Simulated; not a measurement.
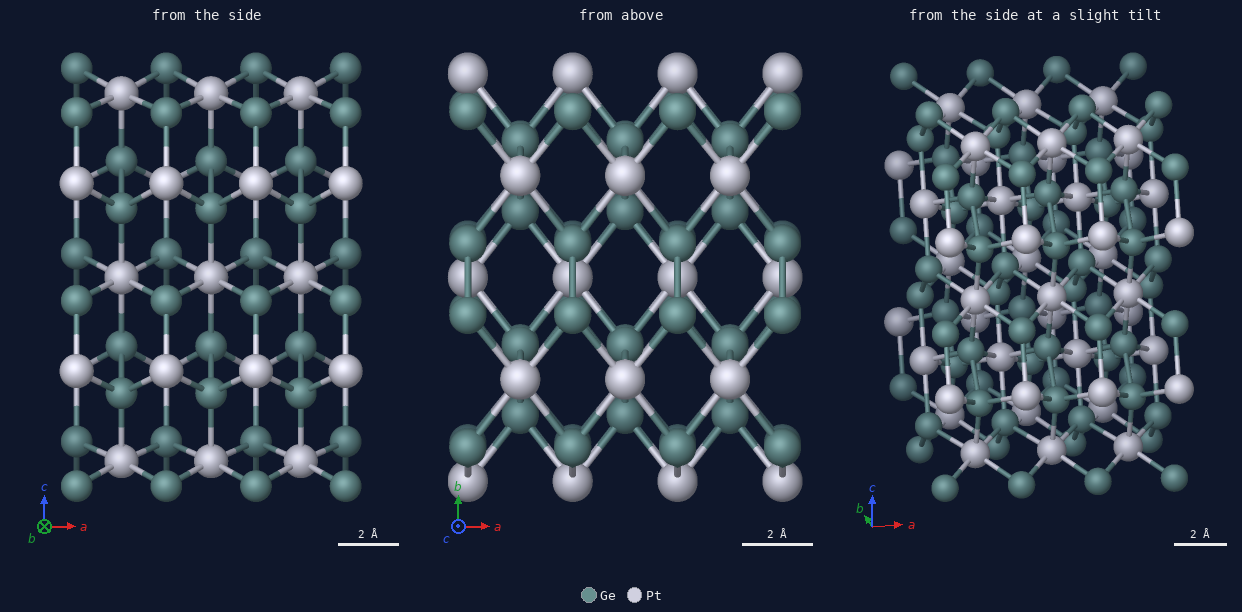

A ball-and-stick picture of a periodic slab, seen from the side, from above and from the side at a slight tilt. The surface normal points up in side views; the vacuum is left out. 3×2 cells are drawn in the plane, with atoms at the edges repeated.

The cell holds 10 Ge, 5 Pt. The slab was cut from bulk Ge2Pt (Pnnm).

> What are the top and bottom terminations?

The top face ends in Ge, the bottom face in Ge. The two faces are alike.

> Read the thickness off the scale bar.

About 14 Å from the lowest to the highest atom.

> Which (hkl) is this?

(0 1 0).

The numbers come from an electronic-structure code, DFT PBE, scalar-relativistic, plane waves, PAW, using wavefunction cutoff 420 eV, k-points on a 12×6×1 grid, Gaussian smearing of 0.1 eV, no spin polarisation.

> What work functions does the calculation give?

4.52 eV on both faces.

The cell started as a structure based on an entry of the Crystallography Open Database, from which, or from its relaxed cell, a slab was cut. The atoms were relaxed in a fixed cell with DFT PBE, scalar-relativistic, plane waves, PAW.

Run time: the PBE relaxation behind this (15 atoms in its input) took 2.6 min on 8 threads of Arm Neoverse V2, with a peak memory of 3.5 GiB. The command was `dft run input.yaml --threads 8 --pin off --max-ram 15360MiB --backend cpu --events-out ev --progress --plain --runs-dir out`. The host was shared, so the time is rough. The program was a development build.
